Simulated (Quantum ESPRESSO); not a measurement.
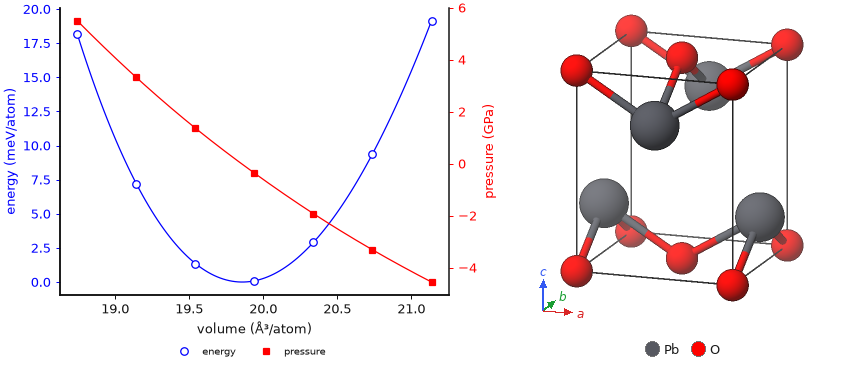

The plot gives the computed energy and pressure against volume for PbO, space group P4/nmm (No. 129). The conventional cell is drawn beside the plot.

Cell as given: a = 3.990 Å, b = 3.990 Å, c = 5.010 Å, α = 90.00°, β = 90.00°, γ = 90.00°; 4 atoms.

Method: plane-wave DFT, no spin polarisation; energies at scaled volumes of the given cell, shape and fractions fixed, counted from the fit's minimum, third-order Birch-Murnaghan fit (Quantum ESPRESSO 7.5). Level: PBEsol.

```json
{"setting": "k mesh", "value": "7×7×6"}
{"setting": "occupations", "value": "Fermi–Dirac"}
{"setting": "smearing width", "value": "0.05 eV"}
{"setting": "potentials", "value": "PseudoDojo 0.4.1 SR PBEsol standard"}
{"setting": "wave cutoff", "value": "1143 eV"}
{"setting": "density cutoff", "value": "4572 eV"}
```

### Give the fitted equation-of-state parameters.

A third-order Birch–Murnaghan fit gives V0 = 19.86 Å³/atom, B0 = 83.7 GPa and B′ = 4.6.

### Read off the course of the pressure.

It falls from 5.50 GPa at volume 18.74 Å³/atom to −4.55 GPa at 21.14 Å³/atom, and changes sign near 19.86 Å³/atom.

Keep in mind: spin-orbit coupling left out, heavy elements; the atomic fractions, and in a volume scan the shape, are frozen while scaling, which makes layered, chain and framework solids too stiff.

The computed values:

```json
{"volume (Å³/atom)": "18.74", "energy (meV/atom)": "18.19", "pressure (GPa)": "5.50"}
{"volume (Å³/atom)": "19.14", "energy (meV/atom)": "7.21", "pressure (GPa)": "3.32"}
{"volume (Å³/atom)": "19.54", "energy (meV/atom)": "1.36", "pressure (GPa)": "1.37"}
{"volume (Å³/atom)": "19.94", "energy (meV/atom)": "0.09", "pressure (GPa)": "-0.36"}
{"volume (Å³/atom)": "20.34", "energy (meV/atom)": "2.91", "pressure (GPa)": "-1.92"}
{"volume (Å³/atom)": "20.74", "energy (meV/atom)": "9.39", "pressure (GPa)": "-3.31"}
{"volume (Å³/atom)": "21.14", "energy (meV/atom)": "19.15", "pressure (GPa)": "-4.55"}
```

Time and hardware: the PBEsol equation of state behind this (4 atoms in its input) took 23 min on one thread of Arm Neoverse N1. The command was `OMP_NUM_THREADS=1 pw.x -in pw.in > pw.out`. The host was shared with other jobs.
